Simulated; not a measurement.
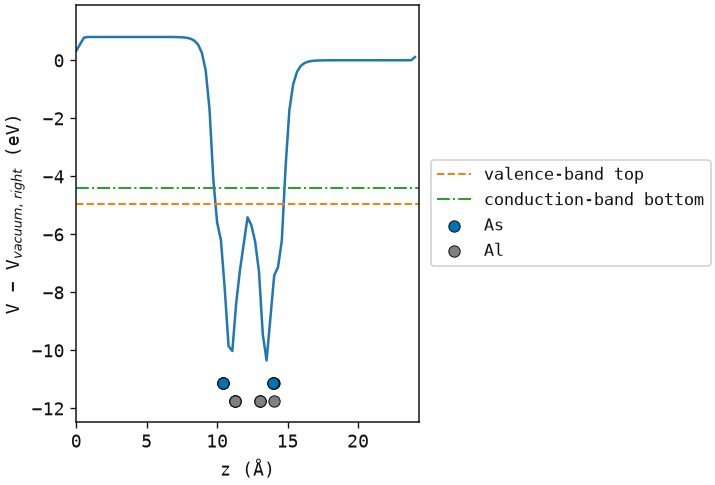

Plane-averaged electrostatic potential energy of an electron across the slab; circles at the bottom mark the heights of the atoms.

System: a (111) slab cut from AlAs (F-43m), ended by Al above and As below, 16 atoms in the cell, the slab at its places in the relaxed adsorbed structure; a = 8.01 Å, b = 8.01 Å, c = 24.30 Å, α = 90.00°, β = 90.00°, γ = 120.00°.

DFT PBE+D3(BJ), scalar-relativistic, plane waves, PAW, no spin polarisation, 2×2×1 k mesh, 420 eV cutoff, Gaussian smearing of 0.05 eV.

Q: What are the ionisation potential and the electron affinity of the slab?

A: From the vacuum level at the right face the ionisation potential is 4.95 eV and the electron affinity 4.40 eV; at the left face they are 5.76 and 5.20 eV. The slab's gap, their difference before rounding, is 0.56 eV.

Q: How thick are slab and vacuum?

A: The outermost atoms are 3.6 Å apart, which leaves 20.7 Å of vacuum in a cell 24.3 Å high.

The atoms aren't at rest in this cell (largest force 0.7 eV/Å), so the relaxed material can differ.

Time and hardware: the PBE+D3(BJ) single point behind this (16 atoms in its input) took 5.5 s (wall time) on 4 threads of Intel Xeon Platinum 8488C (Sapphire Rapids), with a peak memory of 2.3 GiB. The host was shared with other jobs. The program was a development build.
